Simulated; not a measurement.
System: MoTe2, space group P6_3/mmc (No. 194), 6 atoms in the cell.

```xyz
6
Lattice="3.5182 0.0000 0.0000 -1.7591 3.0469 0.0000 0.0000 0.0000 13.9736" Properties=species:S:1:pos:R:3 pbc="T T T"
Te    1.7591    1.0156    5.2960
Te    0.0000    2.0312   12.2828
Te    1.7591    1.0156    1.6908
Te    0.0000    2.0312    8.6776
Mo    1.7591    1.0156   10.4802
Mo    0.0000    2.0312    3.4934
```

Method: RPBE, built-in PAW, no spin polarisation, no spin-orbit coupling, 9×9×2 k mesh, 420 eV cutoff, Fermi-Dirac smearing of 0.05 eV.

Predict the main features of the band structure. The path is Γ–M–K–Γ–A–L–H–A|L–M|K–H.

A semiconductor. The gap along this path is 0.74 eV and indirect, from the valence-band top at Γ to the conduction-band bottom between K and Γ; the smallest direct gap is 1.04 eV, at K. At K the top valence band lies only 0.06 eV lower. The top valence level at Γ is a single band, not degenerate (spin aside). The top valence band spans 1.0 eV and the lowest conduction band 2.2 eV. The direct gaps are 2.91 eV at Γ, 3.03 eV at A and 1.04 eV at K.

Spin-orbit coupling is left out, which matters for Te and Mo. The PAW data sets were made with another functional. LDA, GGA and most meta-GGA functionals understate gaps. The cell is at 5 GPa in this functional.

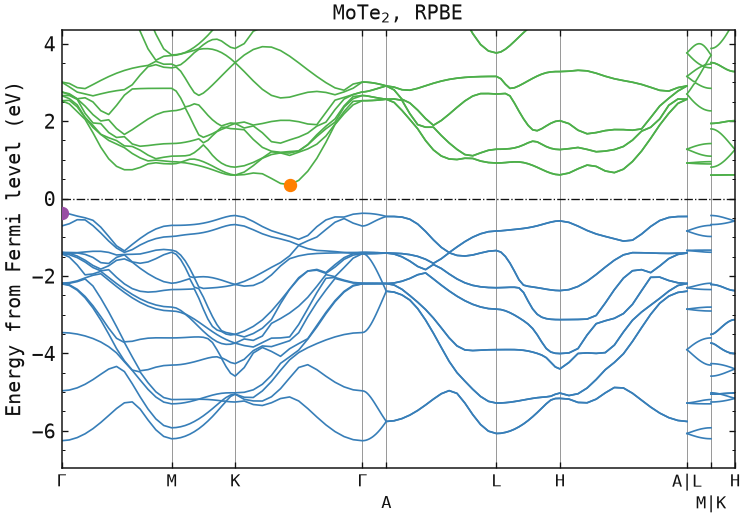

Band structure. Energies are counted from the Fermi level.

Cost: the RPBE band structure behind this (6 atoms in its input) took 39 s on 2 threads of Intel Xeon at 2.5 GHz (Skylake/Cascade Lake), with a peak memory of 0.8 GiB. Command: `dft run input.yaml --threads 2 --pin off --max-ram 5632MiB --backend cpu --events-out ev --progress --plain --runs-dir out`. The host was shared, so the time is rough. The program was a development build.
